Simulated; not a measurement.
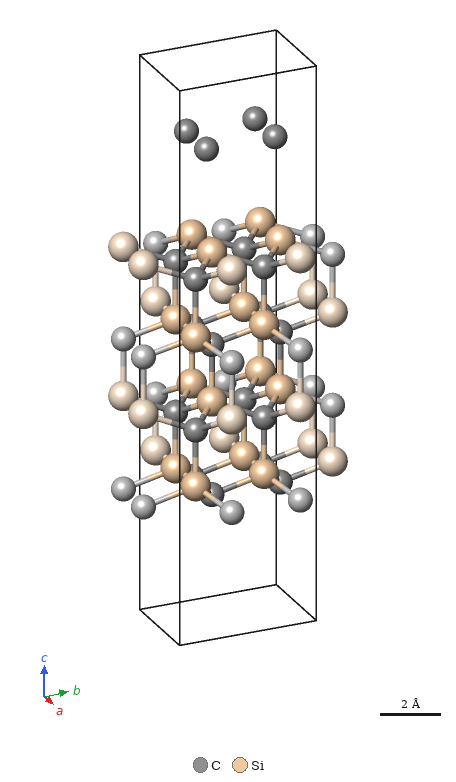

*The input geometry (ball-and-stick view of the 2 × 2 repeat of the cell, with the vacuum cut short, seen slightly off an axis; neighbours outside the cell are drawn fainter). An atom can appear more than once, as a periodic image.*

# Run report: Si$_{4}$C$_{5}$, single-point calculation (part 1 of 3)

The run: single-point calculation of Si$_{4}$C$_{5}$ (slab, 9 atoms in the cell). Method and program: DFT PBE, scalar-relativistic, plane waves, PAW, PAW set soft_1, spin-polarised.

The structure derives from an entry of the Crystallography Open Database. Figures and captions count atoms from 1; the log counts them from 0 in places.

The input:
```yaml
crystal:
  lattice:
    - [3.0920147208, 0.0, 0.0]
    - [-1.5460073604, 2.6777632971, 0.0]
    - [0.0, 0.0, 25.2337106667]
  atoms:
    - { symbol: C, position: [0.3333333333, 0.6666666667, 0.1585181051] }
    - { symbol: Si, position: [0.6666666667, 0.3333333333, 0.1834768895] }
    - { symbol: C, position: [0.6666666667, 0.3333333333, 0.2590546646] }
    - { symbol: Si, position: [0.3333333333, 0.6666666667, 0.284013449] }
    - { symbol: C, position: [0.3333333333, 0.6666666667, 0.3607902149] }
    - { symbol: Si, position: [0.6666666667, 0.3333333333, 0.3842867907] }
    - { symbol: C, position: [0.6666666667, 0.3333333333, 0.4623551549] }
    - { symbol: Si, position: [0.3333333333, 0.6666666667, 0.4848161584] }
    - { symbol: C, position: [0.4444444444, 0.5555555556, 0.6286713388], spin: 2.0 }
basis:
  ecutwfc: 420
kpoints:
  mp_grid: { grid: [9, 9, 1] }
hamiltonian:
  xc: pbe
  pseudopotentials: { kind: paw, paw: { folder: soft_1 } }
scf:
  occupations: { method: gaussian, width: 0.05 }
output:
  forces: true
  eigenvalues: true
  populations: true
  write_density: true
  write_potential: true
  elf: true
  volumetric_format: npy
magnetization:
  spin_polarized: true
efield:
  axis: 3
  dipole_correction: true
  ramp_width: 0.04
```

Run on 1 thread of Intel Xeon (Sapphire Rapids), 32 GiB of memory available, shared host.

Launch command:
```bash
dft run input.yaml --threads 1 --pin off --max-ram 3072MiB --backend cpu --events-out ev --progress --plain --runs-dir out
```

Output:
```
Engine: dft, x86_64-unknown-linux-gnu
Pseudopotentials: kind: paw
Pseudopotential: C, paw, valence charge 4, recommended cutoff 420 eV (normal), [file]
Pseudopotential: Si, paw, valence charge 4, recommended cutoff 420 eV (normal), [file]
Functional definition: PBE
  parameter kappa = 0.804
  parameter beta = 0.06672455060314922
  exchange = pbe_x(kappa = kappa, mu = beta*pi^2/3)
  correlation = pbe_c(beta = beta)
Crystal: 9 atoms, lattice volume = 208.927 Å³
Basis set: ecut = 420 eV, 4057 PW (Γ), exchange–correlation on 48×48×360 points (8 copies of the dense FFT grid, shifted against one another)
Bands: 28, of which v1, the nominal top of the filled ones, is band 18 counted from 1 (17 counted from 0)
Symmetry: 2 space group operations
k-points: 25 of 81 (time reversal used)
Non-local potential: C, projectors of the file, l = 0: 2, l = 1: 2, l = 2: 1
Non-local potential: Si, projectors of the file, l = 0: 2, l = 1: 2, l = 2: 1
PAW form: soft (Blöchl's): semilocal exchange-correlation on the pseudo side does not see the compensation charge
PAW one-centre angular grid: C, 110 points (default); XC on 64 Gauss nodes
PAW one-centre angular grid: Si, 110 points (default); XC on 64 Gauss nodes
Starting moments: Σ|m| = 2 μB on 1 of 9 sites
Initial wavefunctions: pseudopotential atomic-orbital guess
Functional: x = pbe(κ = 0.804, μ = 0.2195149727645171), c = pbe(β = 0.06672455060314922)
```

Cost: the PBE single point behind this (9 atoms in its input) needed 54 s of wall time on one thread of Intel Xeon Platinum 8488C (Sapphire Rapids). The machine was shared, so the time is rough. The program was a development build.
